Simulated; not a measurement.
Run report: Al₂₄BN₂₄ (charge +1), geometry relaxation (part 3 of 3)

Al₂₄BN₂₄ (defect cell, 49 atoms in the cell, total charge +1); DFT PBE, scalar-relativistic, plane waves, PAW, no spin polarisation; cutoff 420 eV, 2×2×2 k-mesh, Gaussian smearing of 0.01 eV. The structure derives from a Materials Project entry. It belongs to a series of runs on one base structure; here: B interstitial, charge +1, atoms relaxed at the host's cell.

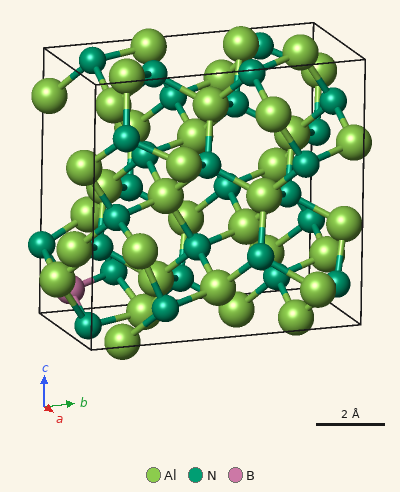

Figure 1. The geometry at step 4 of the log (ball-and-stick view of the cell of the calculation, seen slightly off an axis).

Trajectory as extended XYZ (Å, eV, eV/Å), 4 of the 6 frames kept, from step=1 to step=6
```
49
Lattice="3.1302 -5.4217 5.0180 3.1302 5.4217 5.0180 -6.2604 0.0000 5.0180" Properties=species:S:1:pos:R:3:forces:R:3 step=1 energy=-22340.51340
Al    0.0085   -1.8069    7.5178   -0.0362  -0.0040   0.1541
Al   -0.0027   -1.8166   12.4833    0.0383   0.0124  -0.0449
Al   -1.5691    0.8961    7.5178    0.0146   0.0333   0.1541
Al    3.1475   -1.7581    7.5332    0.0310   0.8173   0.4388
Al   -4.6477    0.9240    7.6253    1.7904   1.0246   0.5150
Al    1.5606    0.9108    7.5178    0.0216  -0.0293   0.1541
Al    1.5746    0.9060   12.4833   -0.0299   0.0270  -0.0449
Al   -0.0512    3.6048    7.5332   -0.7234  -0.3818   0.4388
Al   -3.0963   -1.8467    7.5332    0.6923  -0.4356   0.4388
Al   -1.5719    0.9106   12.4833   -0.0085  -0.0394  -0.0449
Al    1.5237   -4.4870    7.6253   -1.7826   1.0382   0.5150
Al    3.1241    3.5631    7.6253   -0.0079  -2.0629   0.5150
Al   -1.5707   -0.9260   10.0032    0.1552   0.1182  -0.0767
Al    4.7961   -0.8454    9.9910   -0.0841  -0.0470  -0.8038
Al   -3.1196    1.8103   10.0220    0.1737  -0.0675  -0.0507
Al    1.5873   -0.8973   10.0032   -0.1800   0.0753  -0.0767
Al    0.0174    1.8345    5.0305   -0.0296   0.0503   0.2082
Al   -0.0166    1.8232   10.0032    0.0248  -0.1935  -0.0767
Al   -3.1302   -3.7309    9.9910    0.0014   0.0963  -0.8038
Al   -1.6659    4.5763    9.9910    0.0827  -0.0493  -0.8038
Al    1.5801   -0.9323    5.0305    0.0583   0.0005   0.2082
Al    3.1275    1.7965   10.0220   -0.1453  -0.1167  -0.0507
Al   -0.0079   -3.6068   10.0220   -0.0284   0.1841  -0.0507
Al   -1.5974   -0.9022    5.0305   -0.0288  -0.0507   0.2082
N     0.0166   -1.8050    9.4268    0.0117  -0.0660  -0.0010
N    -3.1306    3.5453    9.3361   -0.0226   0.1996   0.2844
N    -1.5715    0.8881    9.4268   -0.0630   0.0229  -0.0010
N     3.1698   -1.7884    9.4317    0.1384  -0.0990   0.0932
N     1.5726    0.8880    4.4678   -0.2680  -0.1354  -0.3656
N     1.5549    0.9169    9.4268    0.0513   0.0431  -0.0010
N    -1.5050   -4.4838    9.3361   -0.1616  -0.1194   0.2844
N    -0.0361    3.6393    9.4317    0.0165   0.1693   0.0932
N    -3.1337   -1.8509    9.4317   -0.1549  -0.0704   0.0932
N     4.6356    0.9386    9.3361    0.1842  -0.0803   0.2844
N    -1.5553    0.9179    4.4678    0.2513  -0.1644  -0.3656
N    -0.0173   -1.8059    4.4678    0.0167   0.2998  -0.3656
N    -1.5623   -0.9113    6.9370   -0.3102   0.0059  -0.0960
N    -1.5616   -0.8987   11.9079   -0.1706  -0.2848   0.0222
N    -3.1380    1.7873    6.9083   -0.2308  -0.1613   0.0038
N     1.5703   -0.8974    6.9370    0.1500  -0.2715  -0.0960
N     3.1363   -3.5743    6.9208   -0.0129  -3.5521   0.2536
N    -0.0080    1.8086    6.9370    0.1602   0.2657  -0.0960
N     0.0024    1.8017   11.9079   -0.1613   0.2901   0.0222
N     1.5591   -0.9030   11.9079    0.3319  -0.0054   0.0222
N    -4.6636   -0.9289    6.9208   -3.0697   1.7872   0.2536
N     3.1169    1.8239    6.9083   -0.0243   0.2805   0.0038
N     0.0211   -3.6113    6.9083    0.2551  -0.1193   0.0038
N     1.5273    4.5033    6.9208    3.0826   1.7649   0.2536
B     0.0000    0.0000    1.4814    0.0000   0.0000  -1.6032
49
Lattice="3.1302 -5.4217 5.0180 3.1302 5.4217 5.0180 -6.2604 0.0000 5.0180" Properties=species:S:1:pos:R:3:forces:R:3 step=3 energy=-22342.15527
Al   -0.0305   -1.7945    7.5286   -0.0027  -0.0135  -0.0254
Al    0.0400   -1.8097   12.4662    0.0039  -0.0020   0.0286
Al   -1.5388    0.9237    7.5286   -0.0103   0.0091  -0.0254
Al    3.1516   -1.8719    7.5234    0.0205   0.3542   0.0185
Al   -4.5603    0.9716    7.6677   -0.2623  -0.1436  -0.0919
Al    1.5694    0.8708    7.5286    0.0130   0.0044  -0.0254
Al    1.5472    0.9395   12.4662   -0.0003   0.0044   0.0286
Al    0.0453    3.6653    7.5234   -0.3170  -0.1593   0.0185
Al   -3.1969   -1.7934    7.5234    0.2965  -0.1949   0.0185
Al   -1.5872    0.8702   12.4662   -0.0037  -0.0024   0.0286
Al    1.4387   -4.4351    7.6677    0.2555  -0.1554  -0.0919
Al    3.1216    3.4636    7.6677    0.0068   0.2990  -0.0919
Al   -1.5796   -0.9377    9.9923    0.0411   0.0249  -0.0054
Al    4.8238   -0.8399    9.9468    0.1005   0.0540  -0.0815
Al   -3.1087    1.8014   10.0240   -0.0351   0.0199   0.0202
Al    1.6019   -0.8991    9.9923   -0.0421   0.0232  -0.0054
Al    0.0323    1.8349    5.0497   -0.0010  -0.0490  -0.0246
Al   -0.0223    1.8369    9.9923    0.0010  -0.0481  -0.0054
Al   -3.1393   -3.7576    9.9468   -0.0035  -0.1140  -0.0815
Al   -1.6845    4.5975    9.9468   -0.0970   0.0601  -0.0815
Al    1.5730   -0.9454    5.0497   -0.0419   0.0253  -0.0246
Al    3.1144    1.7915   10.0240    0.0348   0.0204   0.0202
Al   -0.0057   -3.5929   10.0240    0.0003  -0.0403   0.0202
Al   -1.6052   -0.8895    5.0497    0.0429   0.0236  -0.0246
N     0.0192   -1.7981    9.4314    0.0017  -0.0100  -0.0092
N    -3.1198    3.5268    9.3181    0.0236  -0.0163   0.0012
N    -1.5668    0.8824    9.4314   -0.0095   0.0035  -0.0092
N     3.1954   -1.8025    9.4292   -0.0495  -0.0744   0.0692
N     1.5772    0.8757    4.4849    0.0960   0.0242   0.0733
N     1.5476    0.9157    9.4314    0.0078   0.0064  -0.0092
N    -1.4944   -4.4652    9.3181    0.0023   0.0285   0.0012
N    -0.0367    3.6686    9.4292    0.0892  -0.0057   0.0692
N    -3.1588   -1.8660    9.4292   -0.0396   0.0801   0.0692
N     4.6142    0.9385    9.3181   -0.0259  -0.0123   0.0012
N    -1.5470    0.9281    4.4849   -0.0689   0.0710   0.0733
N    -0.0302   -1.8038    4.4849   -0.0270  -0.0952   0.0733
N    -1.6151   -0.8896    6.9505   -0.0288   0.0005   0.0548
N    -1.5716   -0.9596   11.9028    0.0013  -0.0112  -0.0274
N    -3.1035    1.7995    6.9033   -0.0013   0.0287  -0.0483
N     1.5779   -0.9539    6.9505    0.0140  -0.0252   0.0548
N     3.1364   -3.8322    6.9482    0.0010   0.3459   0.0083
N     0.0371    1.8435    6.9505    0.0148   0.0247   0.0548
N    -0.0452    1.8408   11.9028   -0.0103   0.0045  -0.0274
N     1.6168   -0.8812   11.9028    0.0091   0.0067  -0.0274
N    -4.8870   -0.8001    6.9482    0.2991  -0.1738   0.0083
N     3.1101    1.7880    6.9033    0.0255  -0.0133  -0.0483
N    -0.0066   -3.5875    6.9033   -0.0242  -0.0155  -0.0483
N     1.7505    4.6323    6.9482   -0.3001  -0.1721   0.0083
B     0.0000    0.0000    1.4075    0.0000   0.0000   0.1184
49
Lattice="3.1302 -5.4217 5.0180 3.1302 5.4217 5.0180 -6.2604 0.0000 5.0180" Properties=species:S:1:pos:R:3:forces:R:3 step=4 energy=-22342.19787
Al   -0.0243   -1.7992    7.5267    0.0159  -0.0023  -0.0111
Al    0.0332   -1.8112   12.4660   -0.0160  -0.0187   0.0028
Al   -1.5460    0.9207    7.5267   -0.0099  -0.0126  -0.0111
Al    3.1533   -1.8363    7.5326   -0.0082   0.0601   0.0018
Al   -4.5715    0.9663    7.6626   -0.1145  -0.0686  -0.0471
Al    1.5703    0.8785    7.5267   -0.0060   0.0149  -0.0111
Al    1.5520    0.9344   12.4660    0.0242  -0.0046   0.0028
Al    0.0136    3.6490    7.5326   -0.0479  -0.0371   0.0018
Al   -3.1669   -1.8127    7.5326    0.0561  -0.0230   0.0018
Al   -1.5852    0.8769   12.4660   -0.0081   0.0232   0.0028
Al    1.4489   -4.4422    7.6626    0.1167  -0.0648  -0.0471
Al    3.1226    3.4758    7.6626   -0.0022   0.1335  -0.0471
Al   -1.5754   -0.9335    9.9924   -0.0040  -0.0036  -0.0102
Al    4.8255   -0.8388    9.9432    0.0194   0.0129   0.0664
Al   -3.1093    1.8047   10.0228   -0.0258  -0.0048   0.0132
Al    1.5961   -0.8976    9.9924    0.0051  -0.0017  -0.0102
Al    0.0302    1.8318    5.0506    0.0015   0.0037  -0.0460
Al   -0.0207    1.8311    9.9924   -0.0011   0.0053  -0.0102
Al   -3.1392   -3.7596    9.9432    0.0015  -0.0232   0.0664
Al   -1.6863    4.5984    9.9432   -0.0208   0.0103   0.0664
Al    1.5713   -0.9420    5.0506    0.0025  -0.0032  -0.0460
Al    3.1176    1.7904   10.0228    0.0088   0.0248   0.0132
Al   -0.0082   -3.5951   10.0228    0.0171  -0.0200   0.0132
Al   -1.6015   -0.8898    5.0506   -0.0040  -0.0005  -0.0460
N     0.0184   -1.8006    9.4290   -0.0060   0.0080   0.0070
N    -3.1198    3.5285    9.3165    0.0104  -0.0088  -0.0299
N    -1.5686    0.8844    9.4290    0.0100   0.0011   0.0070
N     3.1914   -1.8021    9.4389   -0.0015  -0.0093  -0.0358
N     1.5790    0.8779    4.4843    0.0174   0.0085   0.0441
N     1.5502    0.9163    9.4290   -0.0040  -0.0092   0.0070
N    -1.4958   -4.4661    9.3165    0.0024   0.0134  -0.0299
N    -0.0350    3.6649    9.4389    0.0088   0.0033  -0.0358
N    -3.1563   -1.8628    9.4389   -0.0073   0.0060  -0.0358
N     4.6156    0.9376    9.3165   -0.0128  -0.0046  -0.0299
N    -1.5498    0.9284    4.4843   -0.0160   0.0108   0.0441
N    -0.0292   -1.8064    4.4843   -0.0014  -0.0193   0.0441
N    -1.6061   -0.8931    6.9524   -0.0325  -0.0093   0.0243
N    -1.5681   -0.9483   11.9009   -0.0188  -0.0183   0.0199
N    -3.1118    1.7978    6.9007    0.0356   0.0248  -0.0076
N     1.5765   -0.9444    6.9524    0.0243  -0.0235   0.0243
N     3.1360   -3.8059    6.9461   -0.0002  -0.0894   0.0118
N     0.0296    1.8374    6.9524    0.0082   0.0328   0.0243
N    -0.0372    1.8322   11.9009   -0.0064   0.0254   0.0199
N     1.6053   -0.8839   11.9009    0.0252  -0.0072   0.0199
N    -4.8640   -0.8129    6.9461   -0.0773   0.0449   0.0118
N     3.1128    1.7960    6.9007    0.0037  -0.0432  -0.0076
N    -0.0010   -3.5938    6.9007   -0.0393   0.0184  -0.0076
N     1.7280    4.6189    6.9461    0.0775   0.0445   0.0118
B     0.0000    0.0000    1.4117    0.0000   0.0000  -0.0112
49
Lattice="3.1302 -5.4217 5.0180 3.1302 5.4217 5.0180 -6.2604 0.0000 5.0180" Properties=species:S:1:pos:R:3:forces:R:3 step=6 energy=-22342.20140
Al   -0.0222   -1.7999    7.5259   -0.0004  -0.0012  -0.0012
Al    0.0309   -1.8126   12.4662    0.0007  -0.0016   0.0012
Al   -1.5476    0.9192    7.5259   -0.0008   0.0010  -0.0012
Al    3.1534   -1.8293    7.5334   -0.0008  -0.0012  -0.0031
Al   -4.5765    0.9630    7.6619   -0.0005  -0.0001  -0.0037
Al    1.5699    0.8807    7.5259    0.0012   0.0002  -0.0012
Al    1.5543    0.9331   12.4662    0.0010   0.0014   0.0012
Al    0.0076    3.6456    7.5334    0.0014  -0.0001  -0.0031
Al   -3.1609   -1.8162    7.5334   -0.0006   0.0013  -0.0031
Al   -1.5852    0.8795   12.4662   -0.0017   0.0001   0.0012
Al    1.4543   -4.4448    7.6619    0.0004  -0.0004  -0.0037
Al    3.1222    3.4819    7.6619    0.0001   0.0005  -0.0037
Al   -1.5755   -0.9335    9.9916    0.0004   0.0002   0.0007
Al    4.8271   -0.8379    9.9465    0.0030   0.0007   0.0085
Al   -3.1103    1.8045   10.0235   -0.0015   0.0023   0.0014
Al    1.5962   -0.8977    9.9916   -0.0004   0.0003   0.0007
Al    0.0302    1.8326    5.0478    0.0003  -0.0028   0.0007
Al   -0.0207    1.8312    9.9916    0.0000  -0.0005   0.0007
Al   -3.1392   -3.7615    9.9465   -0.0009  -0.0029   0.0085
Al   -1.6879    4.5993    9.9465   -0.0021   0.0022   0.0085
Al    1.5720   -0.9425    5.0478   -0.0026   0.0012   0.0007
Al    3.1179    1.7914   10.0235    0.0027   0.0002   0.0014
Al   -0.0076   -3.5959   10.0235   -0.0012  -0.0024   0.0014
Al   -1.6022   -0.8902    5.0478    0.0023   0.0016   0.0007
N     0.0183   -1.8006    9.4291    0.0009   0.0007   0.0002
N    -3.1193    3.5281    9.3161   -0.0012  -0.0001  -0.0018
N    -1.5686    0.8845    9.4291    0.0001  -0.0011   0.0002
N     3.1920   -1.8019    9.4370    0.0000   0.0028   0.0002
N     1.5792    0.8780    4.4859    0.0012   0.0004   0.0026
N     1.5502    0.9162    9.4291   -0.0010   0.0004   0.0002
N    -1.4958   -4.4655    9.3161    0.0007  -0.0010  -0.0018
N    -0.0355    3.6653    9.4370   -0.0024  -0.0014   0.0002
N    -3.1564   -1.8634    9.4370    0.0024  -0.0014   0.0002
N     4.6151    0.9373    9.3161    0.0005   0.0011  -0.0018
N    -1.5500    0.9287    4.4859   -0.0009   0.0009   0.0026
N    -0.0293   -1.8066    4.4859   -0.0003  -0.0012   0.0026
N    -1.6065   -0.8943    6.9521    0.0000  -0.0021   0.0007
N    -1.5689   -0.9475   11.9010   -0.0012   0.0010  -0.0004
N    -3.1131    1.7970    6.9014    0.0017   0.0014  -0.0013
N     1.5777   -0.9441    6.9521    0.0018   0.0010   0.0007
N     3.1362   -3.8104    6.9467    0.0002   0.0042   0.0008
N     0.0288    1.8384    6.9521   -0.0018   0.0011   0.0007
N    -0.0361    1.8324   11.9010    0.0015   0.0006  -0.0004
N     1.6050   -0.8850   11.9010   -0.0003  -0.0016  -0.0004
N    -4.8680   -0.8108    6.9467    0.0035  -0.0022   0.0008
N     3.1128    1.7975    6.9014    0.0004  -0.0022  -0.0013
N     0.0003   -3.5945    6.9014   -0.0021   0.0007  -0.0013
N     1.7318    4.6213    6.9467   -0.0037  -0.0019   0.0008
B     0.0000    0.0000    1.4109    0.0000   0.0000  -0.0165
```

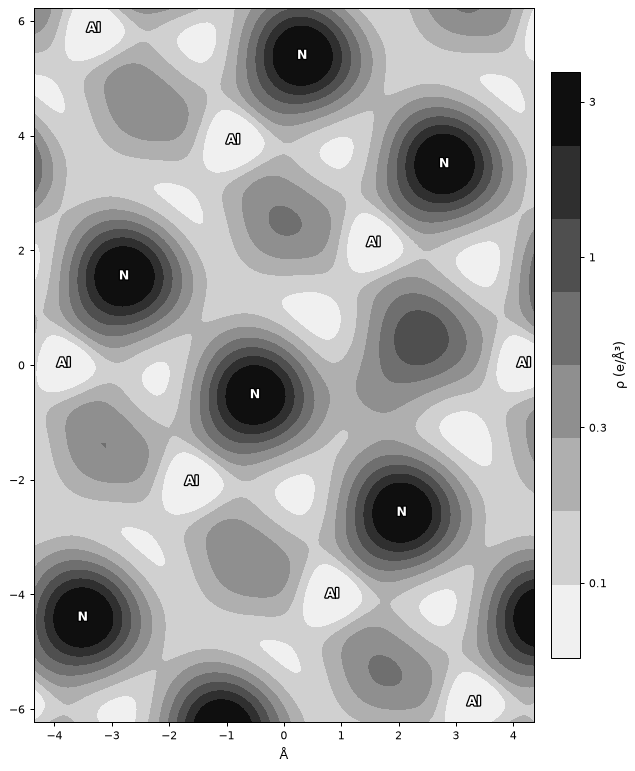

Figure 2. Valence electron density on the (101̄) plane of the calculation cell. The section cuts through Al and N sites. Al–N (1.85 Å): ρ at the midpoint is about 0.74 e/Å³. Al–N (1.87 Å): ρ is about 0.7 e/Å³ halfway. Away from the nuclei the density in this plane falls to 0.07 e/Å³ at its lowest. In a PAW calculation such maps are meaningful between the atoms, not at the nuclei.

Summary

| quantity | value |
| --- | --- |
| outcome | converged |
| electrons treated | 194 |
| free energy | −22342.2014 eV |
| Fermi energy | 10.498 eV |
| gap on the k-point mesh | 2.64 eV |
| final volume | 510.97 Å³ |
| largest force (length of the vector) at the end | 0.016 eV/Å |
| hardware | 4 threads of Arm Neoverse V2, 24 GiB of memory available, shared host |
| wall time | 41 s (CPU time 2.6 min) |
| peak memory | 1 GiB |

Notes

The cell is charged and computed with a neutralising background, so its energy and pressure depend on the cell and aren't those of a real crystal.
